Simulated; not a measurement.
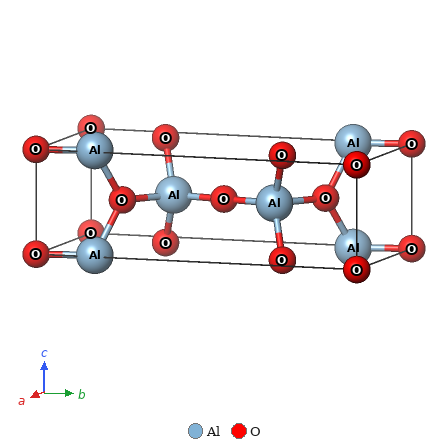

System: Al₂O₃, space group Pnnm (No. 58). The picture shows the conventional cell.

Input of the run:
```
crystal:
  lattice:
    - [4.6679090084, 0.0, 0.0]
    - [0.0, 9.6606554414, 0.0]
    - [0.0, 0.0, 3.0027672103]
  atoms:
    - { symbol: Al, position: [0.4260176803, 0.3300357616, 0.5] }
    - { symbol: Al, position: [0.5739823197, 0.6699642384, 0.5] }
    - { symbol: Al, position: [-0.0739823197, 0.1699642384, 0.0] }
    - { symbol: Al, position: [1.0739823197, 0.8300357616, 0.0] }
    - { symbol: O, position: [0.7471191812, 0.2257072867, 0.5] }
    - { symbol: O, position: [0.0, 0.0, 0.0] }
    - { symbol: O, position: [0.7528808188, 0.7257072867, 0.0] }
    - { symbol: O, position: [0.2471191812, 0.2742927133, 0.0] }
    - { symbol: O, position: [0.2528808188, 0.7742927133, 0.5] }
    - { symbol: O, position: [0.5, 0.5, 0.5] }
kpoints:
  mp_grid: { grid: [4, 2, 6] }
hamiltonian:
  xc: pbesol
scf:
  occupations: { method: fixed }
phonons:
  method: dfpt
  dielectric: true
  qpoints: [[0, 0, 0]]
  rigid_motions: translations
```

Launched with:
```bash
dft run input.yaml --threads 4 --pin off --max-ram 6451MiB --backend cpu --events-out ev --progress --plain --runs-dir out
```

Computed with an electronic-structure code: perturbation theory at the zone centre of a relaxed insulator, optical modes (intensities summed over a level), dielectric tensors and Born charges, a negative frequency is imaginary, spin-unpolarised plane waves. Level: PBEsol.

periodic directions 3; potentials PAW; wave cutoff 420 eV; k mesh 4×2×6.

Predict the infrared spectrum of the zone-centre phonons.

The strongest infrared line is at 662.0 cm⁻¹, followed by 691.9 (72 % of it), 1066.2 (70 % of it) and 750.3 (31 % of it).

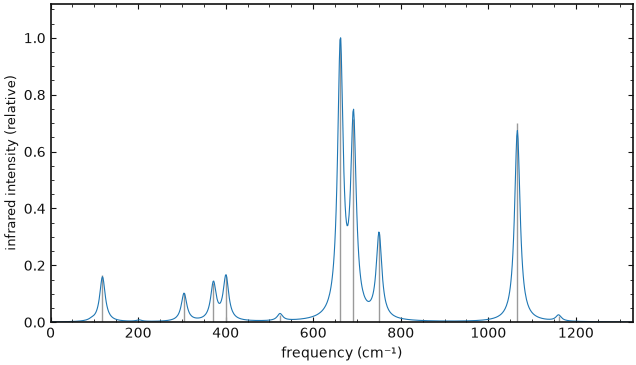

Lines are broadened by Lorentzians of 15 cm⁻¹ full width; the spectrum is scaled to its strongest line. These are zero-field (TO) frequencies; inactive modes don't show.

Cost: the PBEsol phonon run behind this needed 66 s of wall time on 4 threads of Arm Neoverse V2, with a peak memory of 0.86 GiB. The host was shared, and the program was a development build.
